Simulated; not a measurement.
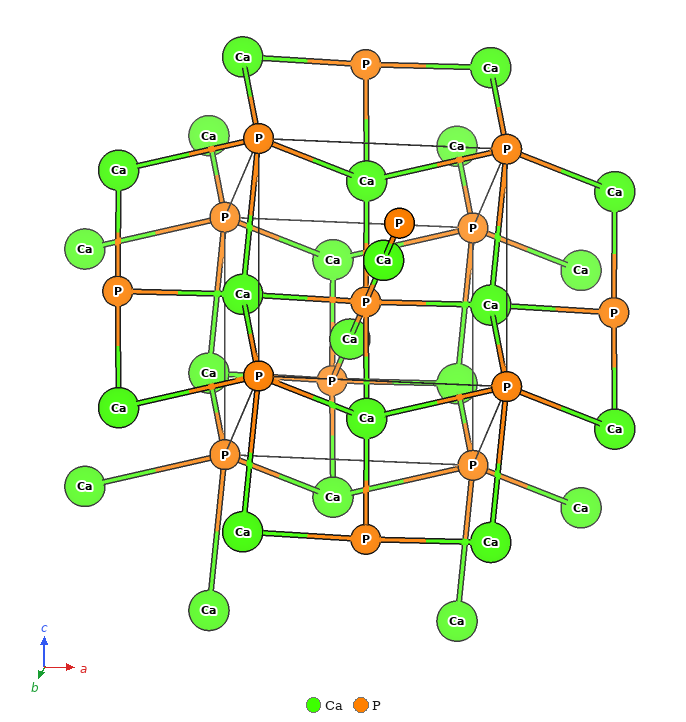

The figure gives a ball-and-stick picture of the atoms, viewed from a general direction. The lines enclose the simulation cell; boundary atoms appear with their images. Atoms just outside the outline that bond to atoms inside are added.

This input was run:
```yaml
crystal:
  lattice:
    - [5.31, 0.0, 0.0]
    - [0.0, 5.31, 0.0]
    - [0.0, 0.0, 5.31]
  atoms:
    - { symbol: Ca, position: [0.0, 0.4717514124, 0.5] }
    - { symbol: Ca, position: [0.5, -0.0282485876, 0.5] }
    - { symbol: Ca, position: [0.5, 0.4717514124, 0.0] }
    - { symbol: P, position: [0.0, 0.0, 0.0] }
    - { symbol: P, position: [0.5, 0.5, 0.5] }
basis:
  ecutwfc: 420
kpoints:
  mp_grid: { grid: [6, 6, 6] }
hamiltonian:
  xc: pbesol
scf:
  occupations: { method: gaussian, width: 0.03 }
output:
  forces: true
  stress: true
  eigenvalues: true
```
Run as:
```sh
dft run input.yaml --threads 1 --pin off --max-ram 1228MiB --backend cpu --events-out ev --progress --plain --runs-dir out
```

Computational set-up: DFT PBEsol, scalar-relativistic, plane waves, PAW, a cutoff energy of 420 eV, k-grid 6×6×6, Gaussian smearing of 0.03 eV, no spin polarisation.

**What is the band gap, if any?**

A semiconductor at this level, with a gap of 0.33 eV on the k-mesh (the true edges may lie between mesh points, so the gap can be somewhat smaller).

**Give the pressure and its sign.**

The computed pressure is -1.3 GPa (stretched: it would shrink).

It goes back to a structure listed in the Materials Project. The cell was then strained or its atoms displaced on purpose. It went into a calculation with the program.

At this level of theory the cell isn't at rest (force components up to 1.4 eV/Å), so its distances can differ from those at equilibrium, the more so the softer the solid.

The PBEsol single point behind this (5 atoms in its input) took 17 s of wall time on one thread (processor not recorded). The program was a development build.
